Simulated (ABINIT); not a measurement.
Single-point calculation, with input and output: Au

The run: single-point calculation of Au (Im-3m, 1 atom in the cell). Method and program: Kohn-Sham DFT of a periodic cell, PBE, JTH PAW PBE v2.0, no spin polarisation (ABINIT 10.8.3).

The structure derives from a Materials Project entry.

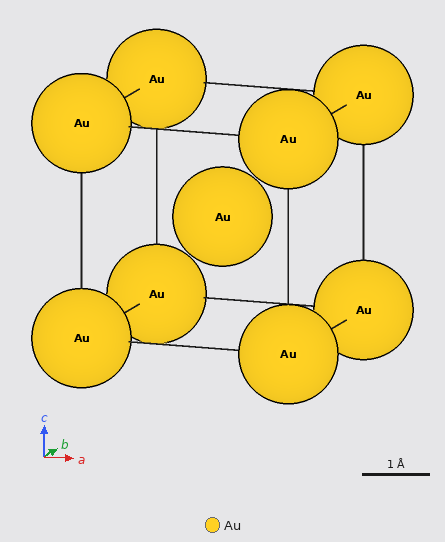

**Figure 1.** The input geometry (spheres-only view of the cell 2 times as large as that of the calculation, set on its symmetry axes, seen slightly off an axis). An atom can appear more than once, as a periodic image.

**Input file**
```
# Pseudopotentials
pp_dirpath "./"
pseudos "Au.GGA_PBE-JTH.xml"

# Structure
acell 3*1.0
rprim
    -3.1317845248     3.1317845248     3.1317845248
     3.1317845248    -3.1317845248     3.1317845248
     3.1317845248     3.1317845248    -3.1317845248
ntypat 1
znucl 79
natom 1
typat 1
xred
     0.0000000000     0.0000000000     0.0000000000

# Plane-wave basis
ecut 20.0
pawecutdg 40.0
pawxcdev 0

# k points
kptopt 1
ngkpt 3 3 3
nshiftk 1
shiftk 0.0 0.0 0.0

# Exchange and correlation
ixc 11

# Bands and occupations
nband 10
occopt 3
tsmear 0.1 eV

# SCF cycle
nstep 100
tolvrs 1.0e-9

# Output
iomode 3
prtwf 0
prtden 0
prteig 0
prtebands 0
prtvol 2
```

Machine: 1 thread of Arm Neoverse V1, 24 GiB of memory available, shared host.

Command:
```bash
abinit run.abi > log 2>&1
```

**Log**
```
.Version 10.8.3 of ABINIT
 Symmetries : space group Im -3 m (#229); Bravais cI (body-center cubic)
================================================================================
 Values of the parameters that define the memory need of the present run
     intxc =       0    ionmov =       0      iscf =      17    lmnmax =      18
     lnmax =       6     mgfft =      24  mpssoang =       3    mqgrid =    3001
     natom =       1  nloc_mem =       2    nspden =       1   nspinor =       1
    nsppol =       1      nsym =      48    n1xccc =       1    ntypat =       1
    occopt =       3   xclevel =       2
       mpw =         531          nfft =       13824          nkpt =           4
 PAW method is used; the additional fine FFT grid is defined by:
   mgfftf=        32    nfftf =     32768
================================================================================
================================================================================

--------------------------------------------------------------------------------
------------- Echo of variables that govern the present computation ------------
--------------------------------------------------------------------------------
 -outvars: echo values of preprocessed input variables --------
            acell      1.0000000000E+00  1.0000000000E+00  1.0000000000E+00 Bohr
              amu      1.96966540E+02
             ecut      2.00000000E+01 Hartree
              ixc          11
         kptrlatt        3    0    0      0    3    0      0    0    3
          kptrlen      1.62732297E+01
            natom           1
            nband          10
            ngfft          24      24      24
          ngfftdg          32      32      32
             nkpt           4
            nstep         100
             nsym          48
           ntypat           1
           occopt           3
        pawecutdg      4.00000000E+01 Hartree
         pawxcdev           0
           prtden           0
        prtebands           0
           prteig           0
           prtvol           2
            prtwf           0
            rprim     -3.1317845248E+00  3.1317845248E+00  3.1317845248E+00
                       3.1317845248E+00 -3.1317845248E+00  3.1317845248E+00
                       3.1317845248E+00  3.1317845248E+00 -3.1317845248E+00
          spgroup         229
           tolvrs      1.00000000E-09
           tsmear      3.67493222E-03 Hartree
            typat      1
           useylm           1
            znucl       79.00000

================================================================================

 chkinp: Checking input parameters for consistency.

================================================================================
== DATASET  1 ==================================================================

--- !DatasetInfo
iteration_state: {dtset: 1, }
dimensions: {natom: 1, nkpt: 4, mband: 10, nsppol: 1, nspinor: 1, nspden: 1, mpw: 531, }
cutoff_energies: {ecut:  20.0, pawecutdg:  40.0, }
electrons: {nelect:   1.10000000E+01, charge:   0.00000000E+00, occopt:   3.00000000E+00, tsmear:   3.67493222E-03, }
meta: {optdriver: 0, ionmov: 0, optcell: 0, iscf: 17, paral_kgb: 0, }
...

 Exchange-correlation functional for the present dataset will be:
  GGA: Perdew-Burke-Ernzerhof functional - ixc=11
  J.P.Perdew, K.Burke, M.Ernzerhof, PRL 77, 3865 (1996)

 Real(R)+Recip(G) space primitive vectors, cartesian coordinates (Bohr,Bohr^-1):
 R(1)= -3.1317845  3.1317845  3.1317845  G(1)=  0.0000000  0.1596534  0.1596534
 R(2)=  3.1317845 -3.1317845  3.1317845  G(2)=  0.1596534  0.0000000  0.1596534
 R(3)=  3.1317845  3.1317845 -3.1317845  G(3)=  0.1596534  0.1596534  0.0000000
 Unit cell volume ucvol=  1.2286710E+02 bohr^3
 Angles (23,13,12)=  1.09471221E+02  1.09471221E+02  1.09471221E+02 degrees

 Coarse grid specifications (used for wave-functions):

 getcut: wavevector=  0.0000  0.0000  0.0000  ngfft=  24  24  24
         ecut(hartree)=     20.000   => boxcut(ratio)=   2.19775

 Fine grid specifications (used for densities):

 getcut: wavevector=  0.0000  0.0000  0.0000  ngfft=  32  32  32
         ecut(hartree)=     40.000   => boxcut(ratio)=   2.07408

--- Pseudopotential description ------------------------------------------------
- pspini: atom type   1  psp file is ./Au.GGA_PBE-JTH.xml
 Pseudopotential format is: paw10
 basis_size (lnmax)=  6 (lmn_size= 18), orbitals=   0   0   1   1   2   2
 Spheres core radius: rc_sph= 2.50869560
 Shapefunction is SIN type: shapef(r)=[sin(pi*r/rshp)/(pi*r/rshp)]**2
 Radius for shape functions =  2.26305713
 Compensation charge density is not taken into account in XC energy/potential

   3.87212569E+02                                ecore*ucvol(ha*bohr**3)
--------------------------------------------------------------------------------

================================================================================

--- !BeginCycle
iteration_state: {dtset: 1, }
solver: {iscf: 17, nstep: 100, nline: 4, wfoptalg: 10, }
tolerances: {tolvrs: 1.00E-09, }
...

     iter   Etot(hartree)      deltaE(h)  residm     nres2
 ETOT  1  -34.036055671248    -3.404E+01 3.541E-01 9.949E+00
 ETOT  2  -34.218209871779    -1.822E-01 1.009E-02 1.121E+01
 ETOT  3  -34.170600334662     4.761E-02 4.351E-03 2.482E+00
 ETOT  4  -34.164296186758     6.304E-03 1.809E-03 4.431E-02
 ETOT  5  -34.166532226323    -2.236E-03 4.486E-04 1.006E-01
 ETOT  6  -34.166474912906     5.731E-05 5.920E-04 2.028E-03
 ETOT  7  -34.166670558931    -1.956E-04 1.892E-04 4.010E-02
 ETOT  8  -34.166565236787     1.053E-04 1.614E-04 1.631E-02
 ETOT  9  -34.166543137078     2.210E-05 7.141E-05 7.188E-05
 ETOT 10  -34.166549263725    -6.127E-06 6.646E-05 5.055E-04
 ETOT 11  -34.166549464091    -2.004E-07 2.755E-05 3.319E-04
 ETOT 12  -34.166548894547     5.695E-07 2.551E-05 7.132E-05
 ETOT 13  -34.166548836902     5.764E-08 1.076E-05 8.079E-06
 ETOT 14  -34.166548860085    -2.318E-08 9.644E-06 1.191E-06
 ETOT 15  -34.166548863757    -3.672E-09 4.141E-06 2.800E-06
 ETOT 16  -34.166548859743     4.014E-09 3.684E-06 5.614E-07
 ETOT 17  -34.166548859074     6.697E-10 1.589E-06 8.670E-08
 ETOT 18  -34.166548859108    -3.381E-11 1.407E-06 4.919E-09
 ETOT 19  -34.166548859154    -4.689E-11 6.088E-07 1.448E-09
 ETOT 20  -34.166548859153     1.656E-12 5.383E-07 2.672E-10

 At SCF step   20       nres2   =  2.67E-10 < tolvrs=  1.00E-09 =>converged.

 Cartesian components of stress tensor (hartree/bohr^3)
  sigma(1 1)=  1.40701678E-04  sigma(3 2)=  0.00000000E+00
  sigma(2 2)=  1.40701678E-04  sigma(3 1)=  0.00000000E+00
  sigma(3 3)=  1.40701678E-04  sigma(2 1)=  0.00000000E+00

--- !ResultsGS
iteration_state: {dtset: 1, }
comment   : Summary of ground state results
lattice_vectors:
- [ -3.1317845,   3.1317845,   3.1317845, ]
- [  3.1317845,  -3.1317845,   3.1317845, ]
- [  3.1317845,   3.1317845,  -3.1317845, ]
lattice_lengths: [   5.42441,    5.42441,    5.42441, ]
lattice_angles: [109.471, 109.471, 109.471, ] # degrees, (23, 13, 12)
lattice_volume:   1.2286710E+02
convergence: {deltae:  1.656E-12, res2:  2.672E-10, residm:  5.383E-07, diffor: null, }
etotal    :  -3.41665489E+01
entropy   :   0.00000000E+00
fermie    :   2.47478409E-01
cartesian_stress_tensor: # hartree/bohr^3
- [  1.40701678E-04,   0.00000000E+00,   0.00000000E+00, ]
- [  0.00000000E+00,   1.40701678E-04,   0.00000000E+00, ]
- [  0.00000000E+00,   0.00000000E+00,   1.40701678E-04, ]
pressure_GPa:  -4.1396E+00
xred      :
- [  0.0000E+00,   0.0000E+00,   0.0000E+00, Au]
cartesian_forces: # hartree/bohr
- [ -0.00000000E+00,  -0.00000000E+00,  -0.00000000E+00, ]
force_length_stats: {min:   0.00000000E+00, max:   0.00000000E+00, mean:   0.00000000E+00, }
...

 Integrated electronic density in atomic spheres:
 ------------------------------------------------
 Atom  Sphere_radius  Integrated_density
    1        2.50870          9.42271223

================================================================================

 ----iterations are completed or convergence reached----

 Mean square residual over all n,k,spin=   16.673E-09; max=  53.831E-08
   0.0000  0.0000  0.0000    1  5.38305E-07 kpt; spin; max resid(k); each band:
  1.80E-16 2.86E-14 8.83E-14 3.73E-14 1.22E-14 1.10E-14 8.57E-15 2.51E-15
  4.47E-14 5.38E-07
   0.3333  0.0000  0.0000    1  1.28595E-07 kpt; spin; max resid(k); each band:
  4.43E-14 4.83E-14 8.65E-14 2.81E-14 6.53E-15 7.55E-15 3.90E-14 6.88E-14
  3.31E-13 1.29E-07
   0.3333  0.3333  0.0000    1  1.46135E-13 kpt; spin; max resid(k); each band:
  8.40E-14 1.25E-13 1.46E-13 6.50E-15 2.43E-14 1.29E-14 6.39E-14 7.49E-14
  4.69E-14 6.66E-14
  -0.3333  0.3333  0.3333    1  1.14327E-12 kpt; spin; max resid(k); each band:
  1.47E-13 6.24E-14 1.87E-14 3.35E-14 1.86E-14 2.21E-14 2.73E-14 2.49E-14
  3.12E-14 1.14E-12
 reduced coordinates (array xred) for    1 atoms
       0.000000000000      0.000000000000      0.000000000000
 rms dE/dt=  0.0000E+00; max dE/dt=  0.0000E+00; dE/dt below (all hartree)
    1       0.000000000000      0.000000000000      0.000000000000

 cartesian coordinates (angstrom) at end:
    1      0.00000000000000     0.00000000000000     0.00000000000000

 cartesian forces (hartree/bohr) at end:
    1     -0.00000000000000    -0.00000000000000    -0.00000000000000
 frms,max,avg= 0.0000000E+00 0.0000000E+00   0.000E+00  0.000E+00  0.000E+00 h/b

 cartesian forces (eV/Angstrom) at end:
    1     -0.00000000000000    -0.00000000000000    -0.00000000000000
 frms,max,avg= 0.0000000E+00 0.0000000E+00   0.000E+00  0.000E+00  0.000E+00 e/A
 length scales=  1.000000000000  1.000000000000  1.000000000000 bohr
              =  0.529177210544  0.529177210544  0.529177210544 angstroms
 Fermi (or HOMO) energy (hartree) =   0.24748   Average Vxc (hartree)=  -0.42053
 Eigenvalues (hartree) for nkpt=   4  k points:
 kpt#   1, nband= 10, wtk=  0.03704, kpt=  0.0000  0.0000  0.0000 (reduced coord)
  -0.08697    0.08590    0.08590    0.08590    0.14931    0.14931    0.87895    0.87895
   0.87895    1.10345
      occupation numbers for kpt#   1
   2.00000    2.00000    2.00000    2.00000    2.00000    2.00000    0.00000    0.00000
   0.00000    0.00000
 kpt#   2, nband= 10, wtk=  0.44444, kpt=  0.3333  0.0000  0.0000 (reduced coord)
   0.00229    0.05821    0.12060    0.14365    0.15343    0.16528    0.55229    0.75765
   0.82833    0.99391
      occupation numbers for kpt#   2
   2.00000    2.00000    2.00000    2.00000    2.00000    2.00000    0.00000    0.00000
   0.00000    0.00000
 kpt#   3, nband= 10, wtk=  0.29630, kpt=  0.3333  0.3333  0.0000 (reduced coord)
   0.04008    0.08129    0.08129    0.15562    0.15562    0.36745    0.44514    0.44514
   0.76695    1.02469
      occupation numbers for kpt#   3
   2.00000    2.00000    2.00000    2.00000    2.00000    0.00000    0.00000    0.00000
   0.00000    0.00000
 kpt#   4, nband= 10, wtk=  0.22222, kpt= -0.3333  0.3333  0.3333 (reduced coord)
   0.04840    0.04949    0.13533    0.13533    0.15958    0.25629    0.61686    0.61686
   0.67399    0.80897
      occupation numbers for kpt#   4
   2.00000    2.00000    2.00000    2.00000    2.00000    0.16667    0.00000    0.00000
   0.00000    0.00000
 Total charge density [el/Bohr^3]
)     Maximum=    5.4217E-01  at reduced coord.    0.0000    0.0000    0.0000
)Next maximum=    5.3271E-01  at reduced coord.    0.9688    0.9688    0.9688
)     Minimum=    1.9967E-02  at reduced coord.    0.7500    0.5000    0.2500
)Next minimum=    1.9967E-02  at reduced coord.    0.5000    0.7500    0.2500
   Integrated=    1.1000E+01

--- !EnergyTerms
iteration_state     : {dtset: 1, }
comment             : Components of total free energy in Hartree
kinetic             :  9.09955922918420E+00
hartree             :  3.95755607518159E+00
xc                  : -2.94233266236283E+00
Ewald energy        : -3.51514642772864E+01
psp_core            :  3.15147476455682E+00
local_psp           : -1.46938363335940E+01
PAW spherical_terms :  2.41297726510064E+00
internal            : -3.41660659392199E+01
'-kT*entropy'       : -4.68490151825662E-04
total_energy        : -3.41665344293718E+01
total_energy_eV     : -9.29718765044243E+02
...

--- !EnergyTermsDC
iteration_state     : {dtset: 1, }
comment             : '"Double-counting" decomposition of free energy'
band_energy         :  1.15549609810549E+00
Ewald energy        : -3.51514642772864E+01
psp_core            :  3.15147476455682E+00
xc_dc               : -3.41089720831332E+00
PAW spherical_terms :  8.93102539364534E-02
internal            : -3.41660803690009E+01
'-kT*entropy'       : -4.68490151825662E-04
total_energy_dc     : -3.41665488591528E+01
total_energy_dc_eV  : -9.29719157698587E+02
...

--- !EnergyTermsWithPAWCore
iteration_state     : {dtset: 1, }
comment             : 'Components of total free energy, including PAW core contributions'
Total energy        : -1.90119997408559E+04
Total energy DC     : -1.90119997552857E+04
Total energy (eV)   : -5.17342868256920E+05
Total energy DC (eV): -5.17342868649574E+05
...

 Cartesian components of stress tensor (hartree/bohr^3)
  sigma(1 1)=  1.40701678E-04  sigma(3 2)=  0.00000000E+00
  sigma(2 2)=  1.40701678E-04  sigma(3 1)=  0.00000000E+00
  sigma(3 3)=  1.40701678E-04  sigma(2 1)=  0.00000000E+00

-Cartesian components of stress tensor (GPa)         [Pressure= -4.1396E+00 GPa]
- sigma(1 1)=  4.13958630E+00  sigma(3 2)=  0.00000000E+00
- sigma(2 2)=  4.13958630E+00  sigma(3 1)=  0.00000000E+00
- sigma(3 3)=  4.13958630E+00  sigma(2 1)=  0.00000000E+00

== END DATASET(S) ==============================================================
================================================================================

 -outvars: echo values of variables after computation  --------
            acell      1.0000000000E+00  1.0000000000E+00  1.0000000000E+00 Bohr
           etotal     -3.4166548859E+01
            fcart     -0.0000000000E+00 -0.0000000000E+00 -0.0000000000E+00
            rprim     -3.1317845248E+00  3.1317845248E+00  3.1317845248E+00
                       3.1317845248E+00 -3.1317845248E+00  3.1317845248E+00
                       3.1317845248E+00  3.1317845248E+00 -3.1317845248E+00
           strten      1.4070167834E-04  1.4070167834E-04  1.4070167834E-04
                       0.0000000000E+00  0.0000000000E+00  0.0000000000E+00
 Calculation completed.
```

**Key numbers**

- outcome: converged
- space group (tolerance 0.01 Å): Im-3m (229)
- electrons treated: 11
- free energy: −929.7192 eV
- Fermi energy: 6.734 eV
- gap on the k-point mesh: none (metallic)
- pressure: −4.14 GPa
- largest force (length of the vector): under 0.001 eV/Å
- wall time: 4 s
- peak memory: 0.08 GiB

**Remarks**

Spin–orbit coupling is left out, which matters for Au. The k-point mesh may be coarse for a cell of this size, so the results may not be converged.
